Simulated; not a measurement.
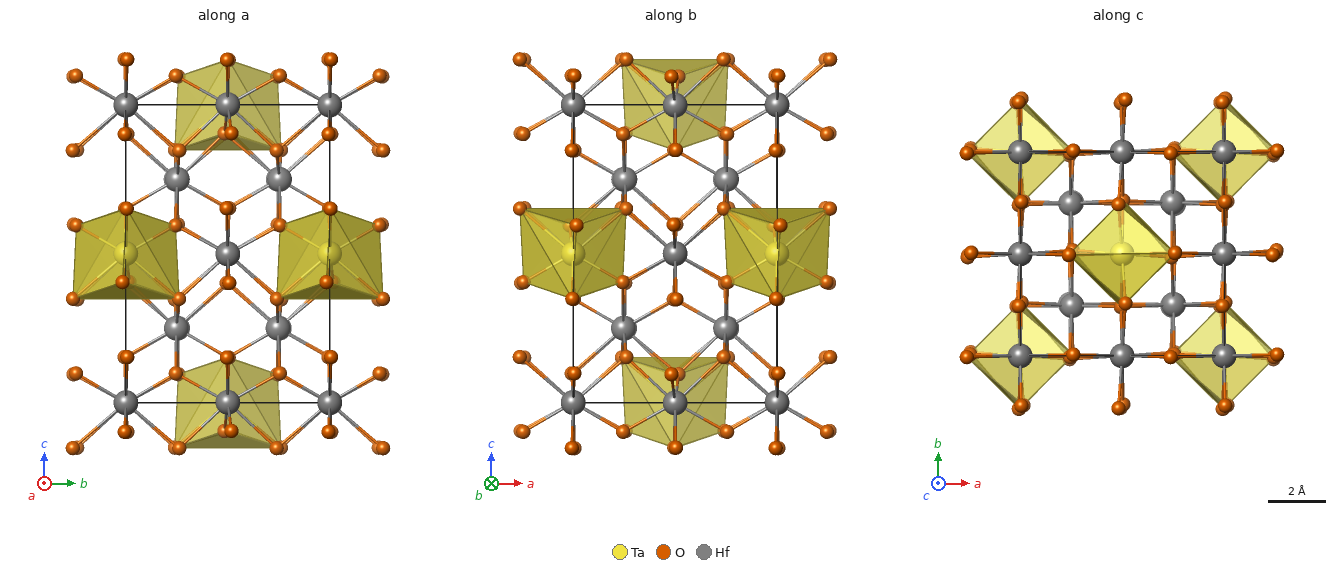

The figure gives a polyhedral picture of the atoms, viewed along the a axis, along the b axis and along the c axis. The frame is the drawn cell (a repeat of the simulation cell); atoms at its boundary are shown with their periodic copies. Some neighbours outside the box are added.

The box has a = 7.209 Å, b = 7.209 Å, c = 10.528 Å, α = 90.00°, β = 90.00°, γ = 90.00°.

The composition is Hf7TaO16.

### What is Ta bonded to?

Each Ta has eight O in a distorted cubic arrangement at about 2.0 to 2.5 Å. Some metal-metal contacts may not be counted.

### To which atoms is each Hf bonded?

Eight O in a distorted cubic arrangement at about 2.0 to 2.5 Å. Some metal-metal contacts may not be counted.

### What are the polyhedra, and do they share corners, edges or faces?

The polyhedra are TaO8 cubes; they share no atoms with one another.

The initial geometry was a structure listed in the Materials Project, repeated into a supercell with a point defect put in. The atoms were relaxed in a fixed cell with the program, DFT PBE, scalar-relativistic, plane waves, PAW.

Time and hardware: the PBE relaxation behind this (24 atoms in its input) took 99 s on 4 threads of Intel Xeon 6975P-C (Granite Rapids), with a peak memory of 1.7 GiB. Launch command: `dft run input.yaml --threads 4 --pin off --max-ram 10240MiB --backend cpu --events-out ev --progress --plain --runs-dir out`. The host was shared with other jobs. The program was a development build.
